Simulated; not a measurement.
## Electronic structure of O in real space

The calculation's input:

```
crystal:
  lattice:
    - [2.8514028533, -1.66241594, 0.0]
    - [2.8514028533, 1.66241594, 0.0]
    - [-2.3944914034, 0.0, 3.6470501824]
  atoms:
    - { symbol: O, position: [0.02545383, 0.02545383, 0.15557402], spin: 0.61 }
    - { symbol: O, position: [0.97454617, 0.97454617, 0.84442598], spin: 0.61 }
basis:
  ecutwfc: 420
kpoints:
  mp_grid: { grid: [10, 10, 8] }
hamiltonian:
  xc: pbe
  dispersion: d3bj
scf:
  occupations: { method: gaussian, width: 0.02 }
output:
  forces: true
  stress: true
  eigenvalues: true
  populations: true
  write_density: true
  write_potential: true
  elf: true
  volumetric_format: npy
magnetization:
  spin_polarized: true
relax:
  adjacent_minimum: "off"
  f_tol: 0.01
  max_steps: 40
```

Launched as:

```sh
dft run input.yaml --threads 1 --pin off --max-ram 2560MiB --backend cpu --events-out ev --progress --plain --runs-dir out
```

Below, planes, directions and counts refer to the conventional cell (a = 5.70 Å, b = 3.32 Å, c = 4.36 Å, α = 90.00°, β = 123.29°, γ = 90.00°).

The fields are those of the relaxed geometry.

Space group C2/m; a cell that goes back to a database of computed crystals (as listed there, or changed since), not necessarily the ambient phase; spin-polarised.

Method: DFT PBE+D3(BJ), scalar-relativistic, plane waves, PAW.

The density is the valence pseudo-density of a PAW calculation; it isn't the true density close to the nuclei.

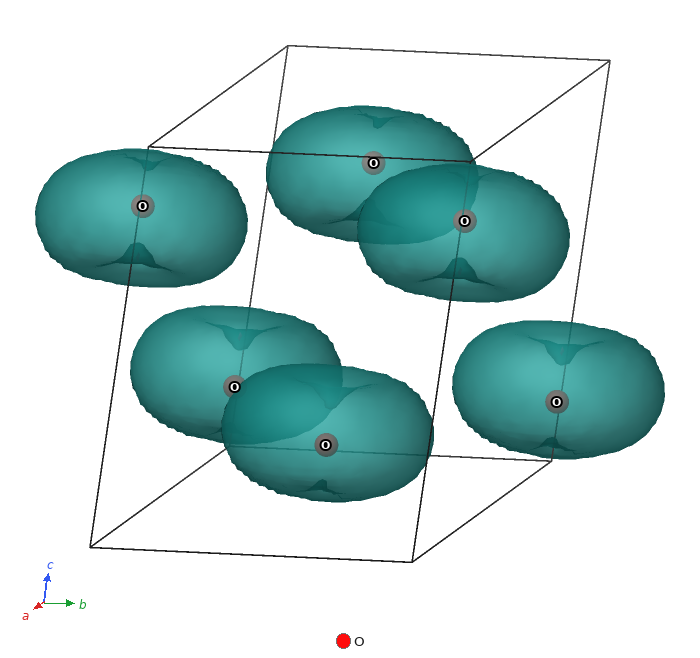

Figure 1. Isosurfaces of the spin density at +0.04 (teal) and −0.04 e/Å³ (pink), seen slightly off an axis.

Q: Describe the spin distribution.

A: The largest spin moments sit on O: +0.6 μB (×4) in one cell of 4 atoms: parallel main moments (a ferromagnetic arrangement) in this solution. The cell of the calculation (2 atoms) carries 2.0 μB of net spin moment.

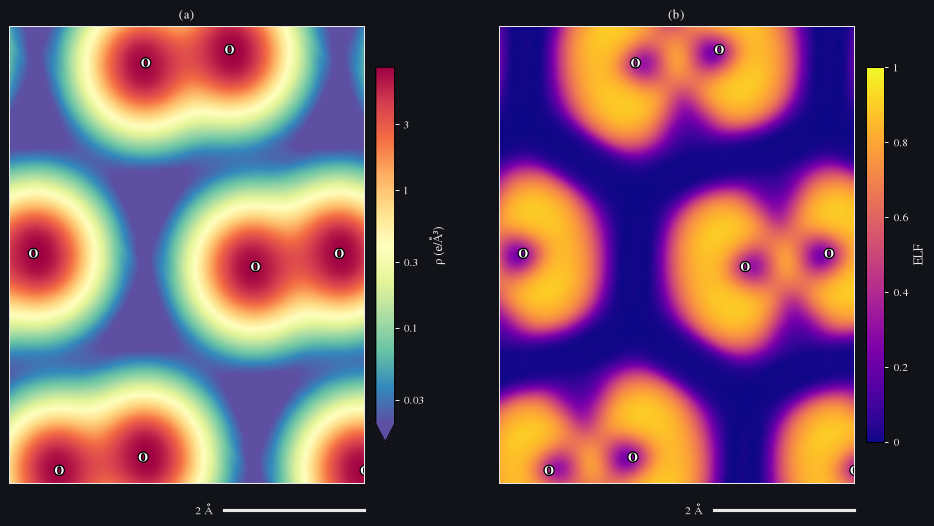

Figure 2. (a) valence charge density (pseudo); (b) electron localisation function on the (11̄0) plane of the conventional cell.

Q: Describe what can be read from this map.

A: The section cuts through O sites. O–O (1.22 Å): the density is about 3.6 e/Å³ at the midpoint; the ELF peaks at about 0.80 between the atoms (inside overlapping PAW spheres, so only a guide); a covalent bond. Between the atoms the lowest density in this plane is 0.01 e/Å³. The ELF also peaks beside O, away from the bonds: non-bonding electrons, paired or unpaired.

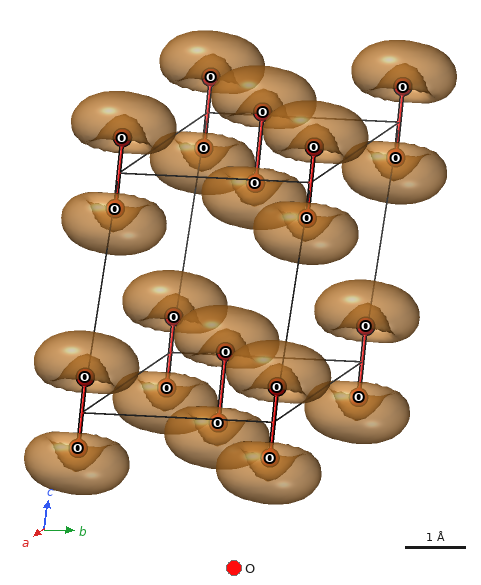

Figure 3. Isosurface of the electron localisation function at 0.8 (orange), seen slightly off an axis. Only the valence region is drawn (cores and ρ < 0.01 e/Å³ removed). Sticks mark near contacts.

Q: Where are the electrons localised?

A: The surface consists of four lobes on O, pointing away from the bonds (non-bonding electrons, which may merge into one lobe), counted in one cell of 4 atoms. Regions shared between cells count once.

Q: Does the calculation give a band gap?

A: It is gapped, with a Kohn–Sham gap of 1.3 eV on the k-point mesh, an upper bound to the gap of this method.

Timing: the PBE+D3(BJ) relaxation behind this (2 atoms in its input) took 46 s (wall time) on one thread of Arm Neoverse V1. The host was shared with other jobs. The program was a development build.
